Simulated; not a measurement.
Read the following structure.

```
Ti Al
1.0
     3.84535    0.00000    0.00000
     0.00000    3.84535    0.00000
     0.00000    0.00000    8.62281
Ti Al
2 6
Direct
  0.00000 0.00000 0.00000
  0.50000 0.50000 0.50000
  0.50000 0.50000 0.00000
  0.00000 0.50000 0.25000
  0.50000 0.00000 0.25000
  0.00000 0.00000 0.50000
  0.50000 0.00000 0.75000
  0.00000 0.50000 0.75000
```

**Interpret the file: composition, symmetry and coordination.**

This is TiAl3. It belongs to space group I4/mmm (No. 139) and has a body-centred tetragonal lattice. Counting shared atoms by their share gives 2 Ti, 6 Al, or 8 atoms. Each Ti has twelve Al in a distorted cuboctahedral arrangement at 2.72 to 2.89 Å. Al sits among eight Al and four Ti in a distorted cuboctahedral arrangement (2.72 to 2.89 Å to Al, 2.72 to 2.89 Å to Ti). The bonds build a three-dimensional framework.

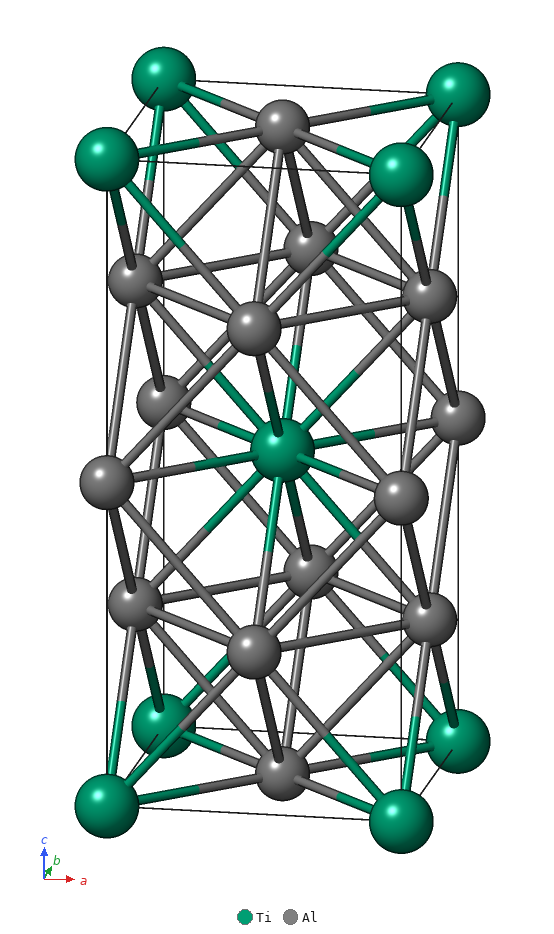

The figure gives a ball-and-stick picture of the atoms, viewed slightly off an axis. The lines enclose the conventional unit cell; boundary atoms appear with their images.

The structure was taken from a structure listed in the Materials Project. The final geometry of a relaxation with DFT PBE, scalar-relativistic, plane waves, PAW is shown.

A run of the PBE cell relaxation behind this (4 atoms in its input) took 82 s of wall time on one thread of Arm Neoverse V2. Launch command: `dft run input.yaml --threads 1 --pin off --max-ram 2560MiB --backend cpu --events-out ev --progress --plain --runs-dir out`. The host was shared, so the time is rough. The program was a development build.
